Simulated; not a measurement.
System: Ta₃N₅, space group Cmcm (No. 63).

Structure:
```yaml
crystal:
  lattice:
    - [1.93888, -5.10802, 0.00000]
    - [1.93888, 5.10802, 0.00000]
    - [0.00000, 0.00000, 10.23780]
  atoms:
    - { symbol: Ta, position: [0.80122, 0.19878, 0.25000] }
    - { symbol: Ta, position: [0.19878, 0.80122, 0.75000] }
    - { symbol: Ta, position: [0.86629, 0.13371, 0.55930] }
    - { symbol: Ta, position: [0.13371, 0.86629, 0.05930] }
    - { symbol: Ta, position: [0.13371, 0.86629, 0.44070] }
    - { symbol: Ta, position: [0.86629, 0.13371, 0.94070] }
    - { symbol: N, position: [0.23585, 0.76415, 0.25000] }
    - { symbol: N, position: [0.76415, 0.23585, 0.75000] }
    - { symbol: N, position: [0.95300, 0.04700, 0.11992] }
    - { symbol: N, position: [0.04700, 0.95300, 0.61992] }
    - { symbol: N, position: [0.04700, 0.95300, 0.88008] }
    - { symbol: N, position: [0.95300, 0.04700, 0.38008] }
    - { symbol: N, position: [0.69130, 0.30870, 0.07330] }
    - { symbol: N, position: [0.30870, 0.69130, 0.57330] }
    - { symbol: N, position: [0.30870, 0.69130, 0.92670] }
    - { symbol: N, position: [0.69130, 0.30870, 0.42670] }
```

Calculation: third-order Birch-Murnaghan fit to density functional energies at scaled volumes of the given relaxed cell, shape and atoms relaxed at each volume (as far as symmetry leaves them free); energies count from the fitted minimum; plane waves with PAW datasets, Γ-centred k mesh. Level: PBEsol, no spin polarisation.

```csv
setting,value
wave cutoff,420 eV
k mesh,8×8×4
occupations,Gaussian
smearing width,0.02 eV
```

Predict the energy above the minimum, pressure and gap on the k mesh against volume. The volume takes the values 11.153, 11.534, 11.914, 12.294, 12.674, 13.054, 13.435, 13.942 Å³/atom.

A third-order Birch–Murnaghan fit gives V0 = 12.67 Å³/atom, B0 = 252 GPa and B′ = 4.2. The energy above the minimum is 179.2 meV/atom at volume 11.153 Å³/atom and 84.4 meV/atom at 13.942 Å³/atom; the lowest computed point is at volume 12.674 Å³/atom (−0.1 meV/atom). The pressure falls from 41.93 GPa at volume 11.153 Å³/atom to −19.43 GPa at 13.942 Å³/atom, and changes sign near 12.67 Å³/atom. The gap on the k mesh stays open and runs from 1.006 eV at volume 11.153 Å³/atom to 1.211 eV at 13.942 Å³/atom.

```tsv
volume (Å³/atom)	energy above the minimum (meV/atom)	pressure (GPa)	gap on the k mesh (eV)
11.153	179.2	41.93	1.006
11.534	95.3	29.03	1.063
11.914	40.0	17.85	1.103
12.294	9.4	8.23	1.132
12.674	-0.1	-0.03	1.153
13.054	8.5	-7.07	1.174
13.435	32.6	-13.04	1.192
13.942	84.4	-19.43	1.211
```

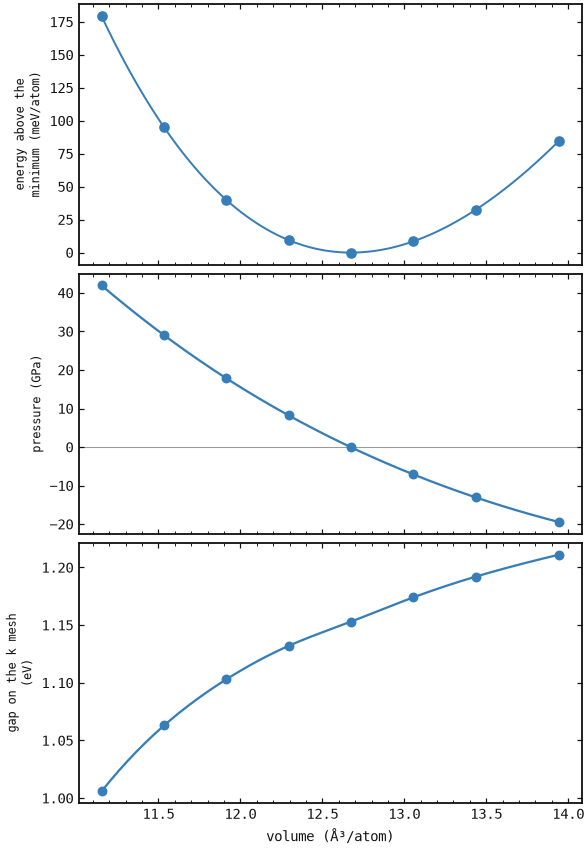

Wall time of the runs with 16 atoms in the input, where recorded: PBEsol fixed-volume relaxation (7 runs), 98 s to 2.9 min each; PBEsol cell relaxation, 2.1 min. They ran on 4 threads of Arm Neoverse V2. Launch command: `dft run input.yaml --threads 4 --pin off --max-ram 10240MiB --backend cpu --events-out ev --progress --plain --runs-dir out`. The times give a sense of scale, and aren't a controlled comparison. The hosts were shared, and the program was a development build.
